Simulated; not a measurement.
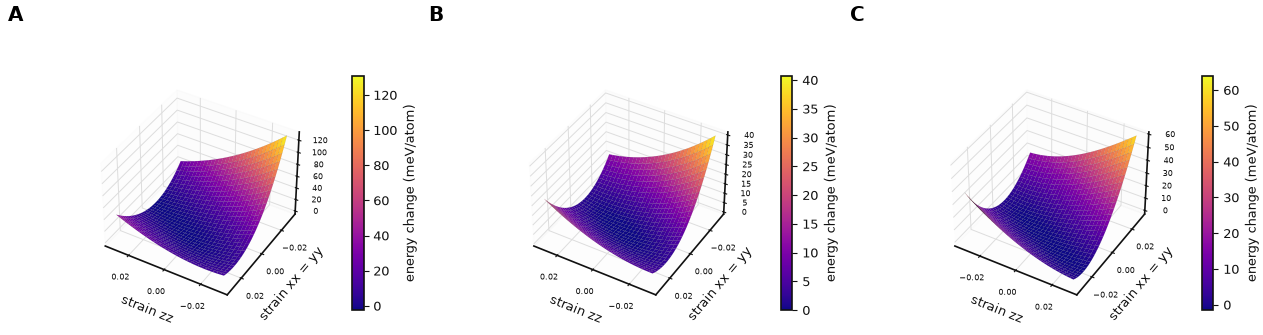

Each panel shows the map of the energy change over strain zz and strain xx = yy for one of these solids: BePd, Pm-3m (No. 221), 11.1 Å³/atom; GaIr, Pm-3m (No. 221), 13.6 Å³/atom; Sc, Fm-3m (No. 225), 23.4 Å³/atom.

Computed with an electronic-structure code: biaxial strain in the xy plane and strain along z of a crystal, fractional coordinates fixed, by plane-wave density functional theory with PAW datasets, free energies less that of the undisturbed cell, pressure positive in compression. Level: PBEsol, no spin polarisation.

**Match the panels to the solids.**

A is GaIr (energy change from −2 meV/atom to 131 meV/atom); B is Sc (energy change from 0.00 meV/atom to 40.67 meV/atom); C is BePd (energy change from −1.50 meV/atom to 63.87 meV/atom).

For BePd, limits of the calculation: reference crystal is not relaxed.

For GaIr, limits of the calculation: reference crystal is not relaxed.

For Sc, limits of the calculation: reference crystal is not relaxed.

Timing: 73 of the runs behind this (PBEsol single point) took 2 to 14 s of wall time each (median 5.3 s), on one thread of Arm Neoverse V1 or Arm Neoverse V2. The hosts were shared, so the times are rough. The program was a development build.
